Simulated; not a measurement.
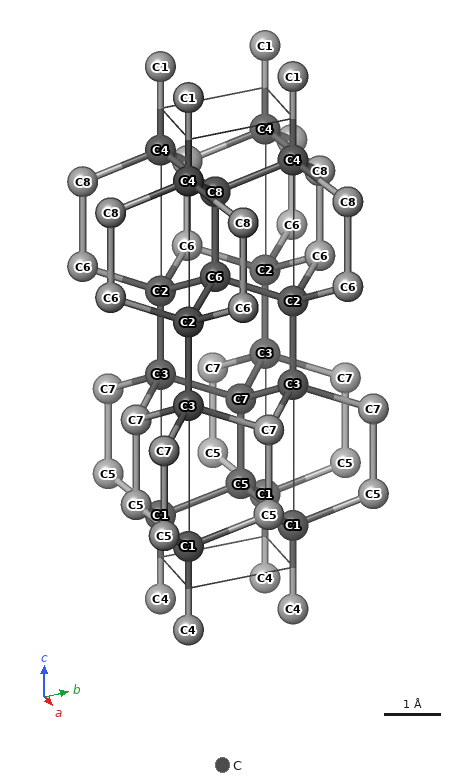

Fig. 1: The input geometry (ball-and-stick view of the cell of the calculation, seen slightly off an axis; neighbours outside the cell are drawn fainter; atoms are numbered from 1 in the order of the input).

**Single-point calculation, with input and output: C**

- system: C (Amm2, 8 atoms in the cell)
- method: DFT PBE, scalar-relativistic, plane waves, PAW, PAW set soft_1, no spin polarisation

The structure derives from an entry of the Crystallography Open Database. Figures and captions count atoms from 1; the log counts them from 0 in places.

### Input file
```yaml
crystal:
  lattice:
    - [2.5389641516, 0.0, 0.0]
    - [-1.2694820758, 2.1988074546, 0.0]
    - [0.0, 0.0, 8.3736208784]
  atoms:
    - { symbol: C, position: [-0.0027514005, -0.0055028011, 0.0929732494] }
    - { symbol: C, position: [-0.0027514005, -0.0055028011, 0.5929732494] }
    - { symbol: C, position: [-0.0027514005, -0.0055028011, 0.4070267506] }
    - { symbol: C, position: [-0.0027514005, -0.0055028011, 0.9070267506] }
    - { symbol: C, position: [0.3360847339, 0.6721694677, 0.1555299995] }
    - { symbol: C, position: [0.6694180672, 0.3388361344, 0.6555299995] }
    - { symbol: C, position: [0.3360847339, 0.6721694677, 0.3444700005] }
    - { symbol: C, position: [0.6694180672, 0.3388361344, 0.8444700005] }
basis:
  ecutwfc: 520.0
kpoints:
  mp_grid: { grid: [12, 12, 4] }
hamiltonian:
  xc: pbe
  pseudopotentials: { kind: paw, paw: { folder: soft_1 } }
scf:
  occupations: { method: gaussian, width: 0.05 }
output:
  forces: true
  stress: true
  eigenvalues: true
  write_density: true
  write_potential: true
  elf: true
  volumetric_format: npy
```

Hardware: 2 threads of Arm Neoverse N1, 98 GiB of memory available, shared host.

Command:
```bash
dft run input.yaml --threads 2 --pin off --max-ram 4096MiB --backend cpu --events-out ev --progress --plain --runs-dir out
```

### What the program printed
```
Engine: dft, aarch64-unknown-linux-gnu
Pseudopotentials: kind: paw
Pseudopotential: C, paw, valence charge 4, recommended cutoff 420 eV (normal), [file]
Functional definition: PBE
  parameter kappa = 0.804
  parameter beta = 0.06672455060314922
  exchange = pbe_x(kappa = kappa, mu = beta*pi^2/3)
  correlation = pbe_c(beta = beta)
Crystal: 8 atoms, lattice volume = 46.747 Å³
Basis set: ecut = 520 eV, 1279 PW (Γ), exchange–correlation on 40×40×128 points (8 copies of the dense FFT grid, shifted against one another)
Bands: 24, of which v1, the nominal top of the filled ones, is band 16 counted from 1 (15 counted from 0)
Symmetry: 4 space group operations
Space group: Amm2 (ITA 38), of the structure as read, at distance tolerance 3.6e-5 Å
k-points: 129 of 576 (time reversal used)
Non-local potential: C, projectors of the file, l = 0: 2, l = 1: 2, l = 2: 1
PAW form: soft (Blöchl's): semilocal exchange-correlation on the pseudo side does not see the compensation charge
PAW one-centre angular grid: C, 110 points (default); XC on 64 Gauss nodes
Initial density: superposition of atomic densities (chi_scale 0.1, normalization cell)
Initial wavefunctions: pseudopotential atomic-orbital guess
Functional: x = pbe(κ = 0.804, μ = 0.2195149727645171), c = pbe(β = 0.06672455060314922)
SCF iter   1: F=—  HF=-2008.358831 eV  |F-HF|=—  |Δ(HF+E_count)|=         —  Δρ=1.32e-1  dr2=5.77e0  ethr=3.10e-3  ⟨swp⟩=6.0  Hψ=14404  notcnv=0  defer=3
preconditioner: auto → none  [insulator: Δε(μ)=5.076 eV  Ē_g=16.792 eV  σ=0.050 eV  W_gap=1.00  n_scr=6 (ndim 8)  ℏωp=30.7 eV  f_vac=0.000  D(μ)=0.00/eV (n_scr^D=0)  ε∞_Penn≈4.3]
SCF iter   2: F=—  HF=-2006.554023 eV  |F-HF|=—  |Δ(HF+E_count)|=    1.80e0  Δρ=5.52e-2  dr2=9.21e-1  ethr=3.10e-3  ⟨swp⟩=2.8  Hψ=7259  notcnv=0  defer=332
SCF iter   3: F=—  HF=-2006.325664 eV  |F-HF|=—  |Δ(HF+E_count)|=   2.28e-1  Δρ=4.82e-3  dr2=3.86e-3  ethr=2.88e-3  ⟨swp⟩=3.0  Hψ=5500  notcnv=0  defer=332
SCF iter   4: F=—  HF=-2006.327700 eV  |F-HF|=—  |Δ(HF+E_count)|=   2.04e-3  Δρ=5.37e-4  dr2=2.63e-4  ethr=1.21e-5  ⟨swp⟩=2.7  Hψ=4928  notcnv=0  defer=332
SCF iter   5: F=—  HF=-2006.327634 eV  |F-HF|=—  |Δ(HF+E_count)|=   6.59e-5  Δρ=1.74e-4  dr2=6.55e-6  ethr=8.21e-7  ⟨swp⟩=2.0  Hψ=4134  notcnv=0  defer=332
SCF iter   6: F=—  HF=-2006.327642 eV  |F-HF|=—  |Δ(HF+E_count)|=   7.83e-6  Δρ=4.60e-5  dr2=2.76e-7  ethr=2.05e-8  ⟨swp⟩=2.1  Hψ=5128  notcnv=0  defer=332
SCF iter   7: F=-2006.327643 eV  HF=-2006.327643 eV  |F-HF|=7.42e-9  |Δ(HF+E_count)|=   6.08e-7  Δρ=7.11e-6  dr2=1.89e-8  ethr=3.13e-10  ⟨swp⟩=15.3  Hψ=23066  notcnv=0
SCF 1 converged in 7 iterations: F = -2006.327643 eV  dr2 = 1.89e-8
  greatest PAW one-centre occupation: 0.643 electrons in one spin orbital (limit 2), on the C atom at site 3 (counted from 0), in its partial waves of l = 0
```

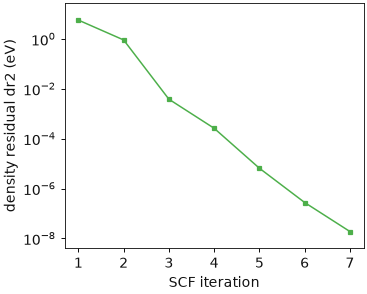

Fig. 2: Convergence of the self-consistent field: density residual dr2 against the SCF iteration. The residual falls at every step.

```
SCF converged after 7 iterations
Free energy (F): -2006.327643 eV
Harris-Foulkes:  -2006.327643 eV  (|F-HF|=7.42e-9)
Internal energy: -2006.327643 eV  (E = F + TS)
E sigma→0 (E₀):  -2006.327643 eV
Fermi energy:    15.183008 eV
--- Per-component energies (eV) ---
  E_band       = 128.357703
  E_kinetic    = 710.822894
  E_local      = -452.911194  (includes V_loc(G=0)·N_el)
  E_nonlocal   = 182.821416
  E_hartree    = 108.499920
  E_xc         = -379.626432
  E_vxc        = -468.692196  (∫ρ·V_xc dr)
  E_paw        = -799.009563  (= ΣΔE_a)
  E_vpaw       = -60.682584  (= ΣTr[D̂ρ^β])
  E_aug_tail   = 0.000015  (compensation charges beyond the density's cutoff)
  E_ewald      = -1376.924698
  E_smearing   = -0.000000  (= −TS)
  E_closure    = -0.000000  (closes the sum)
  Σ components = -2006.327643   (vs F -2006.327643, Δ=0.00e0)
--- Forces (eV/Å), atoms counted from 1 ---
  atom   1  C     -0.00000000     0.68987785    -0.01096459
  atom   2  C      0.00000000     0.73333934    -0.01181618
  atom   3  C     -0.00000000     0.68987785     0.01096459
  atom   4  C      0.00000000     0.73333934     0.01181618
  atom   5  C     -0.00000000    -0.69016363    -0.00128467
  atom   6  C      0.00000000    -0.73306219    -0.00044625
  atom   7  C     -0.00000000    -0.69016363     0.00128467
  atom   8  C      0.00000000    -0.73306219     0.00044625
  max |Σ_I F_I| component: 1.73e-5 eV/Å
--- Stress (GPa, compression-positive) ---
      -10.079834       0.000000       0.000000
        0.000000      -9.874056       0.000000
        0.000000       0.000000     -10.186081
  P = ⅓ Tr σ = -10.0467 GPa (-100.467 kbar)
--- Band table (eV; the first three rows and the last of 129) ---
  k-point 0: bands = ["-8.2919", "-6.6833", "-6.5812", "-2.7825", "-0.2534", "6.2332", "6.3283", "10.0237", "10.0248", "11.2094", "11.2121", "11.2140", "11.2169", "12.7291", "12.9783", "12.9808", "18.1122", "18.1230", "18.3306", "19.9690", "20.0169", "20.3494", "20.5449", "20.6041"]
  k-point 1: bands = ["-8.1872", "-7.3549", "-5.7187", "-3.4887", "0.6283", "4.2278", "8.3708", "10.0825", "10.0842", "10.7691", "10.7728", "11.7342", "11.7364", "12.0194", "12.8096", "12.8120", "18.3087", "18.3198", "18.7393", "19.5876", "19.6107", "20.0785", "20.8588", "20.9062"]
  k-point 2: bands = ["-7.8739", "-7.8739", "-4.6418", "-4.6417", "2.3022", "2.3023", "10.1476", "10.1790", "10.3390", "10.4058", "10.5421", "10.5773", "12.1271", "12.1296", "12.5203", "12.5226", "18.6360", "18.6474", "19.1564", "19.1745", "19.4919", "19.4923", "20.9878", "20.9951"]
  k-point 128: bands = ["-3.5384", "-3.5127", "-0.6739", "-0.6396", "1.5451", "1.6941", "3.2834", "3.4482", "5.0625", "5.2936", "5.6880", "5.8403", "6.6642", "6.6658", "9.1355", "9.2773", "18.9345", "18.9514", "20.7988", "20.9117", "23.2057", "23.3519", "23.9141", "23.9952"]
```

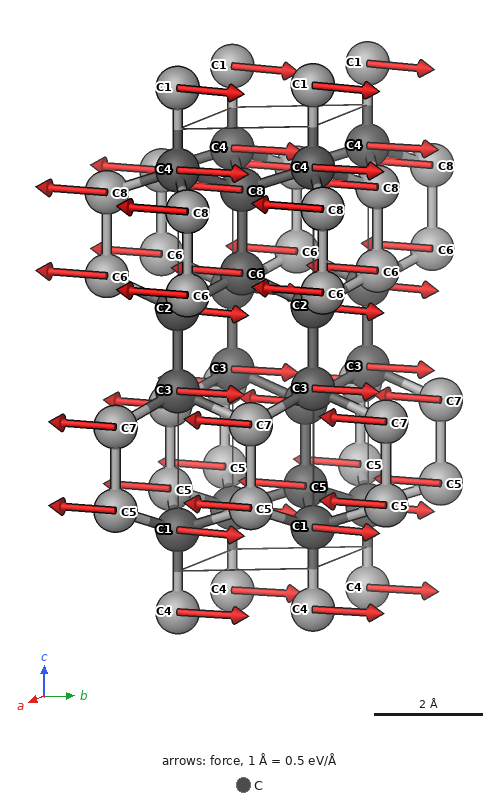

Fig. 3: Forces on the atoms as red arrows (ball-and-stick view of the cell of the calculation, seen slightly off an axis; neighbours outside the cell are drawn fainter; atoms are numbered from 1 in the order of the input). The largest act on C2, C4, C6, C8 (0.73 eV/Å); C1, C3, C5, C7 (0.69 eV/Å). The geometry is not a stationary point of this energy.

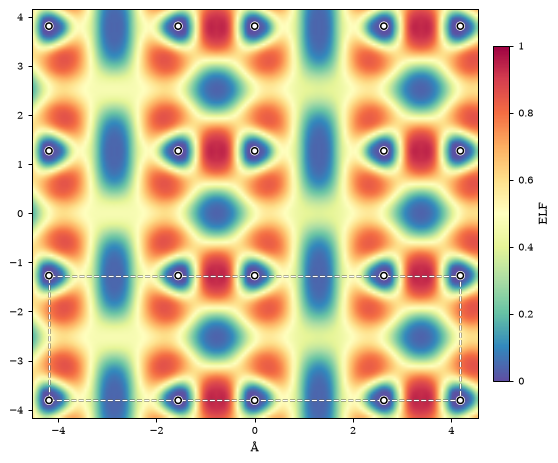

Fig. 4: Electron localisation function on the (001) plane of the conventional cell. Circles mark the nuclei in the plane (C). Atoms in the plane: C. C–C (1.56 Å): the ELF peaks at about 0.95 between the atoms (a shared electron pair). In a PAW calculation such maps are meaningful between the atoms, not at the nuclei.

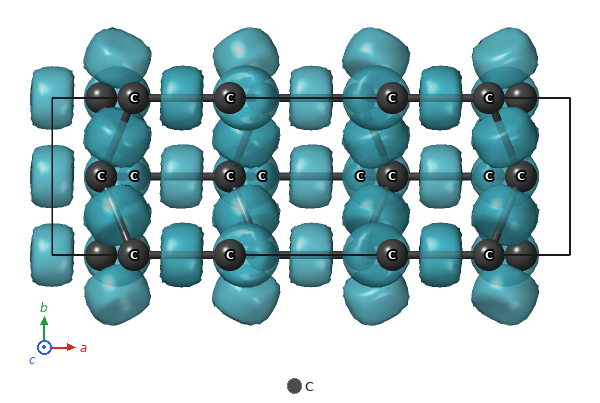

Fig. 5: Isosurface of the ELF at 0.7 (cyan), seen along the c axis. Core shells and regions of very low density are left out. Sticks mark near contacts. The outline is the cell set on symmetry axes. The ELF exceeds this value in 32 regions between bonded C–C atoms (shared pairs), counted in one cell of 16 atoms.  Values along some short contacts: C–C (1.53 Å): the ELF peaks at about 0.95 between the atoms, as expected for localised, shared-pair bonding.

### Summary

```csv
quantity,value
outcome,converged
space group (tolerance 0.01 Å),Amm2 (38)
electrons treated,32
free energy,−2006.3276 eV
Fermi energy,15.183 eV
gap on the k-point mesh,4.41 eV
pressure,−10.05 GPa
largest force (length of the vector),0.733 eV/Å
wall time,25 s (CPU time 49 s)
peak memory,0.46 GiB
```

The cell is under a tension of 10.0 GPa at this level, so it is not at its volume of zero pressure.
